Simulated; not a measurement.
A point defect in HfSiO4. A set of calculations on one system.

Supercell: a = 6.57 Å, b = 6.57 Å, c = 11.93 Å, α = 90.00°, β = 90.00°, γ = 90.00°.

Computed with DFT PBE, scalar-relativistic, plane waves, PAW.

Core electrons are frozen (PAW), so the maps are meaningful between the atoms, not at the nuclei.

### 1. The defect

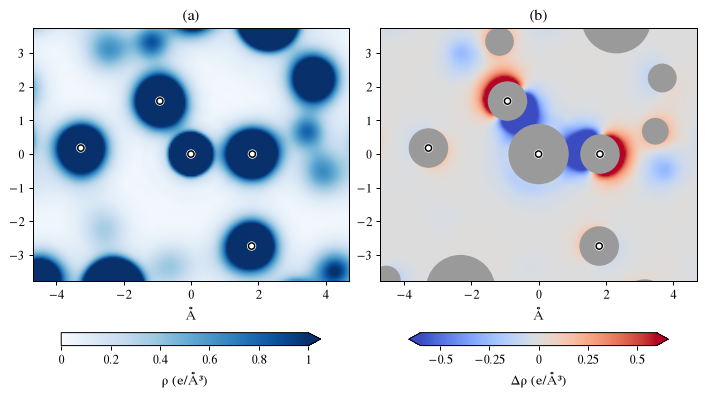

A point defect in HfSiO4, in a 48-site supercell (relaxed): (a) valence pseudo-density and (b) its difference from the perfect crystal, on a plane through the defect site (centre) and two of its neighbours; periodic copies of the defect may show near the edges. Circles mark nuclei; grey discs cover the cores in (b).

Host space group I4_1/amd; k mesh 2×2×1, Gaussian smearing of 0.05 eV; spin-polarised. Periodic copies of the defect are only 6.6 Å apart, so its states may overlap. The defect started at one place with small seeded moments; other sites and spin states weren't tried.

Which defect is it: interstitial H, Mg on a silicon site or a silicon vacancy?

Mg on a silicon site: the site holds an atom whose density differs from that of its host twins. Counted by group (filled d shells left out), the cell holds 2 valence electrons fewer than the perfect one.

### 2. Spin

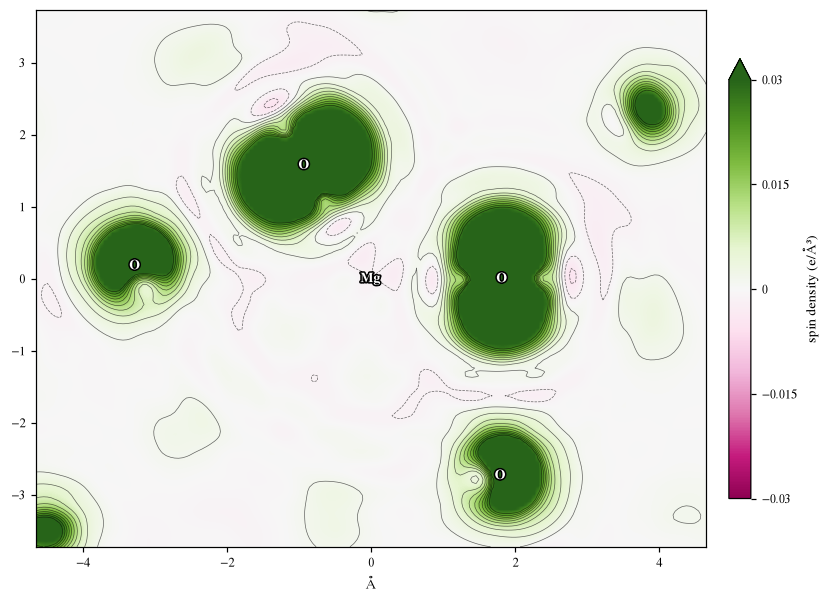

Mg on a silicon site in HfSiO4 (48-site supercell, relaxed). Spin density (up less down): a map on a plane through the defect site (centre) and two of its neighbours; periodic copies of the defect may show near the edges.

How large is the moment, and where does it sit?

The supercell carries 2.0 μB.
The unpaired spin is localised: about 75 % of it stands above the even share that like atoms far from the site hold, and about 60 % lies on the five atoms within 1.9 Å of the site, out of 48. The largest shares are on four O atoms 1.8 Å from the site (60 % together).
Shares are sums over atomic cells sized by the Bader volumes.
Semilocal functionals tend to spread such a state over equivalent atoms; it may sit on fewer of them in truth.
Semilocal functionals spread out holes in oxides and halides, where they can trap themselves on one or two anions.

### 3. Changing the charge

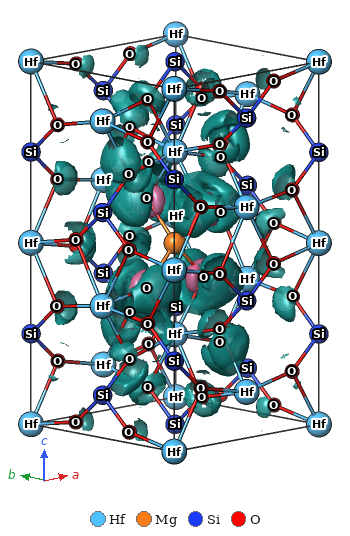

Mg on a silicon site in HfSiO4 (48-site supercell, charge −1 at the neutral defect's positions). Change of density from the neutral defect, for each electron added, positive where density is gained: teal surfaces at +0.005 and pink ones at −0.005 1/Å³, in the supercell (defect at the centre) seen at an oblique angle (the regions close to the nuclei are left out). Cores are masked to 1.0 Å (Hf), 0.9 Å (Mg), 0.8 Å (Si) and 0.6 Å (O).

Host space group I4_1/amd; k mesh 2×2×1, Gaussian smearing of 0.05 eV; spin-polarised; the charge is compensated by a uniform background, with no correction for the cell's size. Periodic copies of the defect are only 6.6 Å apart, so its states may overlap. The defect started at one place with small seeded moments; other sites and spin states weren't tried.

Where does the charge come from or go?

The map is the change of the whole density, so it holds the host's screening as well as the carrier: about 25 % of it stands above the even share that like atoms far from the site hold, and about 25 % lies on the five atoms within 1.9 Å of the site, out of 48. The largest shares are on four O atoms 1.8 Å from the site (25 % together).
Shares are sums over atomic cells sized by the Bader volumes.
The moment goes from 2.0 to 1.0 μB.
The moment changes by about one μB, so the electron added is of one spin; this alone doesn't say whether it belongs to the defect or to a host band.
The neutral cell has no gap at its Fermi level: its highest electrons sit in a partly filled band, so moments needn't be whole; PBE's narrow gaps, its spreading of carriers and the small cell can add to this.

Time and hardware: 4 timed runs behind this (inputs of 48 atoms) took 18 s to 6.6 min of wall time each, on 4 threads of Arm Neoverse N1. Launch command: `dft run input.yaml --threads 4 --pin off --max-ram 10240MiB --backend cpu --events-out ev --progress --plain --runs-dir out`. The machines were shared, and the program was a development build.
